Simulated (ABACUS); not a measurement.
## Geometry relaxation of SiC (part 1 of 3)

- system: SiC (F-43m, 2 atoms in the cell)
- method: Kohn-Sham DFT of a periodic cell, LDA, PseudoDojo NC SR 0.4.1 LDA stringent, no spin polarisation (ABACUS 3.10.1)

The structure derives from an entry of the Crystallography Open Database.

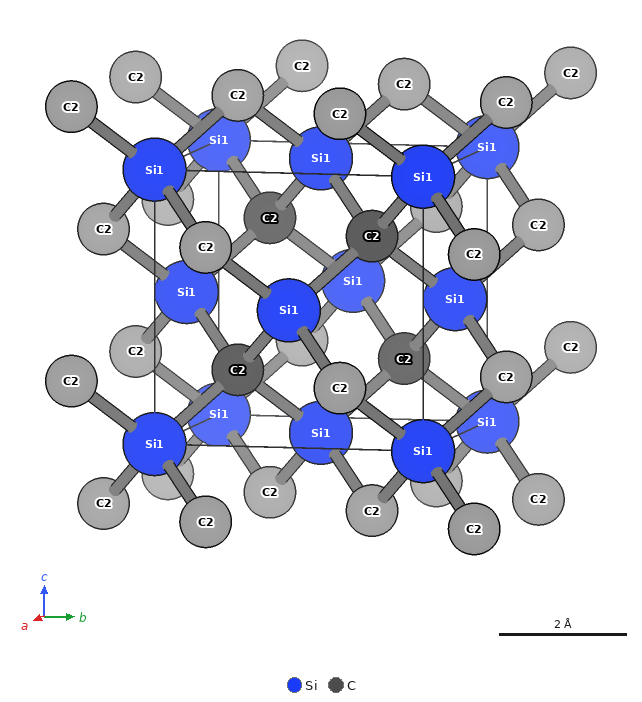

Fig. 1: The structure as given in the input (ball-and-stick view of the cell 4 times as large as that of the calculation, set on its symmetry axes, seen slightly off an axis; neighbours outside the cell are drawn fainter; atoms are numbered from 1 in the order of the input). Near neighbours in the crystal (not all of them lie inside the picture): Si has 4 C at 1.89 Å; C has 4 Si at 1.89 Å.

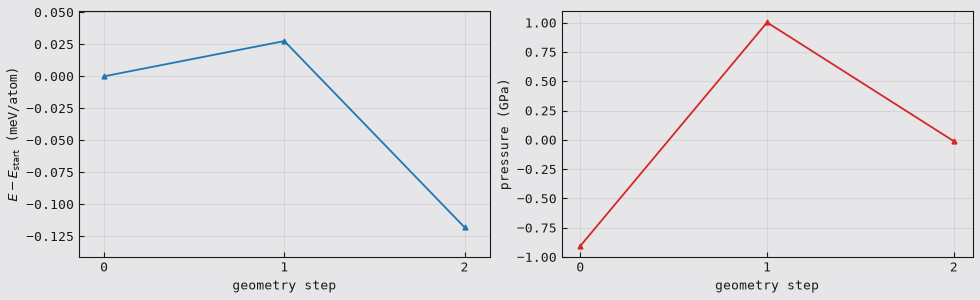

Fig. 2: Progress of the relaxation, step by step (steps are counted from 0). Over 2 geometry steps the energy falls by 0.1 meV per atom. All forces vanish by symmetry, so only the cell relaxes. The pressure goes from −0.90 to −0.01 GPa. The atoms keep their places relative to the cell (all moves are under 0.005 Å). Cell: a = b = c 4.358 → 4.352 Å (−0.1 %). Volume −0.4 %. The space group stays F-43m (No. 216).

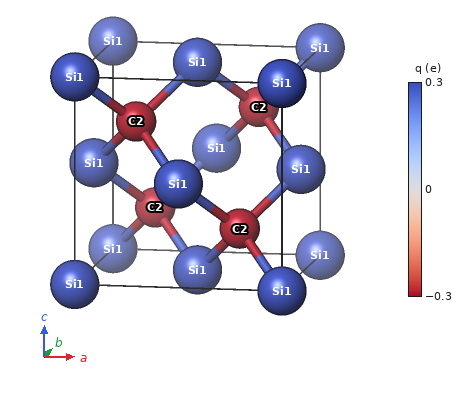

Fig. 3: Mulliken charges, as the colour of each atom (ball-and-stick view of the cell 4 times as large as that of the calculation, set on its symmetry axes, seen slightly off an axis; atoms are numbered from 1 in the order of the input). By element: Si +0.29 and C −0.29 e.

The input and output of the run follow.

### Input file
```
INPUT_PARAMETERS
suffix              SiC
calculation         cell-relax
basis_type          lcao
pseudo_dir          ./
orbital_dir         ./
latname             fcc
symmetry            1
dft_functional      pz
ecutwfc             100
pseudo_rcut         10
nspin               1
nbands              8
ks_solver           scalapack_gvx
smearing_method     fd
smearing_sigma      0.00367493
scf_thr             1e-07
scf_nmax            100
mixing_type         broyden
mixing_beta         0.7
cal_force           1
cal_stress          1
out_mul             1
relax_nmax          60
force_thr_ev        0.02
relax_method        cg
out_stru            1
stress_thr          1
```

### File STRU
```
ATOMIC_SPECIES
Si 28.0850 Si.upf
C 12.0110 C.upf

NUMERICAL_ORBITAL
Si_confined-atom_7au_2s2p1d.orb
C_confined-atom_6au_2s2p1d.orb

LATTICE_CONSTANT
8.2354264511

ATOMIC_POSITIONS
Direct

Si
0.0
1
0.0000000000 0.0000000000 0.0000000000 1 1 1

C
0.0
1
0.2500000000 0.2500000000 0.2500000000 1 1 1
```

### File KPT
```
K_POINTS
0
Gamma
9 9 9 0 0 0
```

Command:
```bash
OMP_NUM_THREADS=1 mpirun -np 4 abacus > log
```

### Output
```
ABACUS v3.10.1

               Atomic-orbital Based Ab-initio Computation at UStc

 ------------------------------------------------------------------------------------

 READING GENERAL INFORMATION
                           global_out_dir = OUT.SiC/
                           global_in_card = INPUT
                               pseudo_dir = ./
                              orbital_dir = ./
                                    DSIZE = 4
                                    GSIZE = 1

 READING UNITCELL INFORMATION
                                    ntype = 2
                  lattice constant (Bohr) = 8.23543
              lattice constant (Angstrom) = 4.358

 READING ATOM TYPE 1
                               atom label = Si
                      L=0, number of zeta = 2
                      L=1, number of zeta = 2
                      L=2, number of zeta = 1
             number of atom for this type = 1

 READING ATOM TYPE 2
                               atom label = C
                      L=0, number of zeta = 2
                      L=1, number of zeta = 2
                      L=2, number of zeta = 1
             number of atom for this type = 1

                        TOTAL ATOM NUMBER = 2
DIRECT COORDINATES
    atom                   x                   y                   z     mag                  vx                  vy                  vz
taud_Si1            0.0000000000        0.0000000000        0.0000000000  0.0000        0.0000000000        0.0000000000        0.0000000000
taud_C1            0.2500000000        0.2500000000        0.2500000000  0.0000        0.0000000000        0.0000000000        0.0000000000

                          Volume (Bohr^3) = 139.636
                             Volume (A^3) = 20.6919

 Lattice vectors: (Cartesian coordinate: in unit of a_0)
                 -0.5                  +0                +0.5
                   +0                +0.5                +0.5
                 -0.5                +0.5                  +0
 Reciprocal vectors: (Cartesian coordinate: in unit of 2 pi/a_0)
                   -1                  -1                  +1
                   +1                  +1                  +1
                   -1                  +1                  -1
 The esolver type has been set to : ksdft_lcao

                PAO radial cut off (Bohr) = 10

 Read in pseudopotential file is Si.upf
                     pseudopotential type = NC
          exchange-correlation functional = SLAPWNOGXNOGC
                 nonlocal core correction = 1
                        valence electrons = 4
                                     lmax = 2
                           number of zeta = 2
                     number of projectors = 6
                           L of projector = 0
                           L of projector = 0
                           L of projector = 1
                           L of projector = 1
                           L of projector = 2
                           L of projector = 2
 XC functional updated to : pz
          exchange-correlation functional = PZ
                PAO radial cut off (Bohr) = 10

 Read in pseudopotential file is C.upf
                     pseudopotential type = NC
          exchange-correlation functional = SLAPWNOGXNOGC
                 nonlocal core correction = 1
                        valence electrons = 4
                                     lmax = 1
                           number of zeta = 2
                     number of projectors = 4
                           L of projector = 0
                           L of projector = 0
                           L of projector = 1
                           L of projector = 1
 XC functional updated to : pz
          exchange-correlation functional = PZ
     initial pseudo atomic orbital number = 8

 SETUP THE ELECTRONS NUMBER
            electron number of element Si = 4
      total electron number of element Si = 4
             electron number of element C = 4
       total electron number of element C = 4
            AUTOSET number of electrons:  = 8
                           occupied bands = 4
                                   NLOCAL = 26
                                   NBANDS = 8
                                   NBANDS = 8
                                   NLOCAL = 26

 SETUP THE PLANE WAVE BASIS
 energy cutoff for charge/potential (unit:Ry) = 400
            fft grid for charge/potential = [ 40, 40, 40 ]
                        fft grid division = [ 5, 5, 5 ]
        big fft grid for charge/potential = [ 8, 8, 8 ]
                                     nbxx = 128
                                     nrxx = 16000

 SETUP PLANE WAVES FOR CHARGE/POTENTIAL
                    number of plane waves = 18883
                         number of sticks = 931

 PARALLEL PW FOR CHARGE/POTENTIAL
     PROC   COLUMNS(POT)             PW
        1            233           4721
        2            232           4721
        3            233           4721
        4            233           4720
 --------------- sum -------------------
        4            931          18883
                            number of |g| = 230
                                  max |g| = 684
                                  min |g| = 3

----------- Double Check Mixing Parameters Begin ------------
mixing_type: broyden
mixing_beta: 0.7
mixing_gg0: 1
mixing_gg0_min: 0.1
mixing_ndim: 8
----------- Double Check Mixing Parameters End ------------

 LATTICE VECTORS: (CARTESIAN COORDINATE: IN UNIT OF A0)
                 -0.5                  +0                +0.5
                   +0                +0.5                +0.5
                 -0.5                +0.5                  +0
                       right hand lattice = 1
                                   NORM_A = 0.707107
                                   NORM_B = 0.707107
                                   NORM_C = 0.707107
                           ALPHA (DEGREE) = 60
                           BETA  (DEGREE) = 60
                           GAMMA (DEGREE) = 60

 The lattice vectors have been changed (STRU_SIMPLE.cif)

(for optimal symmetric configuration:)
                             BRAVAIS TYPE = 3
                     BRAVAIS LATTICE NAME = 03. Cubic F (face-centered)
                                    ibrav = 3
                                    IBRAV = 3
                                  BRAVAIS = FACE CENTERED CUBIC
                       LATTICE CONSTANT A = 1
Original cell was already a primitive cell.
                        ROTATION MATRICES = 48
              PURE POINT GROUP OPERATIONS = 24
                   SPACE GROUP OPERATIONS = 24
                                       C2 = 3
                                       C3 = 8
                                       C4 = 0
                                       C6 = 0
                                       S1 = 6
                                       S3 = 0
                                       S4 = 6
                                       S6 = 0
                              POINT GROUP = T_d
                                       C2 = 3
                                       C3 = 8
                                       C4 = 0
                                       C6 = 0
                                       S1 = 6
                                       S3 = 0
                                       S4 = 6
                                       S6 = 0
               POINT GROUP IN SPACE GROUP = T_d

 SETUP K-POINTS
                                    nspin = 1
                   Input type of k points = Monkhorst-Pack(Gamma)
                                   nkstot = 729
                       right hand lattice = 1
(for reciprocal lattice: )
                             BRAVAIS TYPE = 2
                     BRAVAIS LATTICE NAME = 02. Cubic I (body-centered)
                                    ibrav = 2
                       right hand lattice = 1
(for k-lattice: )
                             BRAVAIS TYPE = 2
                     BRAVAIS LATTICE NAME = 02. Cubic I (body-centered)
                                    ibrav = 2
                       right hand lattice = 1
                        ROTATION MATRICES = 48
                               nkstot_ibz = 35
K-POINTS REDUCTION ACCORDING TO SYMMETRY
     IBZ    DIRECT_X    DIRECT_Y    DIRECT_Z  WEIGHT  ibz2bz
       1  0.00000000  0.00000000  0.00000000  0.0014       0
       2  0.11111111  0.11111111  0.11111111  0.0110       1
       3  0.22222222  0.22222222  0.22222222  0.0110       2
       4  0.33333333  0.33333333  0.33333333  0.0110       3
       5  0.44444444  0.44444444  0.44444444  0.0110       4
       6  0.11111111  0.11111111  0.00000000  0.0082      10
       7  0.22222222  0.22222222  0.11111111  0.0329      11
       8  0.33333333  0.33333333  0.22222222  0.0329      12
       9  0.44444444  0.44444444  0.33333333  0.0329      13
      10 -0.44444444  0.44444444  0.44444444  0.0329      14
      11  0.44444444  0.33333333  0.33333333  0.0329      15
      12  0.22222222  0.22222222  0.33333333  0.0329      16
      13  0.22222222  0.11111111  0.11111111  0.0165      17
      14  0.22222222  0.22222222  0.00000000  0.0082      20
      15  0.33333333  0.11111111  0.33333333  0.0329      21
      16  0.44444444  0.44444444  0.22222222  0.0329      22
      17 -0.33333333  0.44444444  0.44444444  0.0329      23
      18 -0.44444444  0.33333333  0.33333333  0.0329      24
      19  0.44444444  0.22222222  0.22222222  0.0165      25
      20  0.33333333  0.33333333  0.00000000  0.0082      30
      21  0.44444444  0.44444444  0.11111111  0.0329      31
      22 -0.22222222  0.44444444  0.44444444  0.0329      32
      23 -0.33333333  0.33333333  0.33333333  0.0165      33
      24  0.44444444  0.44444444  0.00000000  0.0082      40
      25 -0.11111111  0.44444444  0.44444444  0.0165      41
      26  0.33333333  0.11111111  0.22222222  0.0329     102
      27  0.44444444  0.33333333  0.22222222  0.0658     103
      28 -0.44444444  0.44444444  0.33333333  0.0658     104
      29  0.44444444  0.33333333  0.11111111  0.0329     112
      30 -0.44444444  0.44444444  0.22222222  0.0658     113
[... 5 further k points ...]

                               nkstot now = 35
[... K-POINTS DIRECT COORDINATES: 35 rows ...]

           k-point number in this process = 35
       minimum distributed K point number = 35
[... stars of the k points ...]

[... K-POINTS CARTESIAN COORDINATES: 35 rows ...]

[... K-POINTS DIRECT COORDINATES: 35 rows ...]

 SETUP PLANE WAVES FOR WAVE FUNCTIONS
     energy cutoff for wavefunc (unit:Ry) = 100
              fft grid for wave functions = [ 40, 40, 40 ]
                    number of plane waves = 3287
                         number of sticks = 295

 PARALLEL PW FOR WAVE FUNCTIONS
     PROC   COLUMNS(POT)             PW
        1             74            823
        2             73            821
        3             74            821
        4             74            822
 --------------- sum -------------------
        4            295           3287

 SET NONLOCAL PSEUDOPOTENTIAL PROJECTORS
 SET NONLOCAL PSEUDOPOTENTIAL PROJECTORS
 max number of nonlocal projetors among all species is 6

 -------------------------------------------
 STEP OF RELAXATION : 1
 -------------------------------------------

 SETUP SEARCHING RADIUS FOR PROGRAM TO SEARCH ADJACENT ATOMS
                  longest orb rcut (Bohr) = 7
   longest nonlocal projector rcut (Bohr) = 1.94
                     search radius (Bohr) = 17.9
              searching radius is (Bohr)) = 17.9
         searching radius unit is (Bohr)) = 8.24
                         PeriodicBoundary = 1
                        Radius(unit:lat0) = 2.17
                                   glayer = [ 5, 5, 5 ]
                             glayer_minus = [ 4, 4, 4 ]

Find the coordinate range of the input atom(unit:lat0).
                                  min_tau = [ -4.25, -4, -4 ]
                                  max_tau = [ 4, 4.25, 4.25 ]
                                BoxNumber = [ 9, 9, 9 ]

 SETUP EXTENDED REAL SPACE GRID FOR GRID INTEGRATION
                          real space grid = [ 40, 40, 40 ]
                 big cell numbers in grid = [ 8, 8, 8 ]
             meshcell numbers in big cell = [ 5, 5, 5 ]
                        extended fft grid = [ 12, 12, 12 ]
                dimension of extened grid = [ 33, 33, 33 ]
                            UnitCellTotal = 125
              Atom number in sub-FFT-grid = 2
    Local orbitals number in sub-FFT-grid = 26
                                ParaV.nnr = 13729
                                 init_chg = atomic

 LCAO ALGORITHM --------------- ION=   1  ELEC=   1--------------------------------

 Density error is 0.270469403748
----------------------------------------------------------
     Energy           Rydberg                 eV
----------------------------------------------------------
 E_KohnSham     -20.4638668339       -278.4251920546
 E_Harris       -19.3960272118       -263.8964886434
 E_Fermi        0.6826242315         9.2875791414
----------------------------------------------------------

 LCAO ALGORITHM --------------- ION=   1  ELEC=   2--------------------------------

 Density error is 0.117860955665
----------------------------------------------------------
     Energy           Rydberg                 eV
----------------------------------------------------------
 E_KohnSham     -20.5932194916       -280.1851252503
 E_Harris       -21.2207895063       -288.7236533442
 E_Fermi        0.7640997251         10.3961101022
----------------------------------------------------------

 LCAO ALGORITHM --------------- ION=   1  ELEC=   3--------------------------------

 Density error is 0.0249237922618
----------------------------------------------------------
     Energy           Rydberg                 eV
----------------------------------------------------------
 E_KohnSham     -20.6112295061       -280.4301640689
 E_Harris       -20.6105290424       -280.4206337713
 E_Fermi        0.7349474587         9.9994731686
----------------------------------------------------------

 LCAO ALGORITHM --------------- ION=   1  ELEC=   4--------------------------------

 Density error is 0.00116169740341
----------------------------------------------------------
     Energy           Rydberg                 eV
----------------------------------------------------------
 E_KohnSham     -20.6113015512       -280.4311442932
 E_Harris       -20.6087487214       -280.3964112606
 E_Fermi        0.7355154949         10.0072016974
----------------------------------------------------------

 LCAO ALGORITHM --------------- ION=   1  ELEC=   5--------------------------------

 Density error is 0.000262895546914
----------------------------------------------------------
     Energy           Rydberg                 eV
----------------------------------------------------------
 E_KohnSham     -20.6113025828       -280.4311583281
 E_Harris       -20.6115765227       -280.4348854722
 E_Fermi        0.7356603905         10.0091731040
----------------------------------------------------------

 LCAO ALGORITHM --------------- ION=   1  ELEC=   6--------------------------------

 Density error is 1.41588129344e-05
----------------------------------------------------------
     Energy           Rydberg                 eV
```
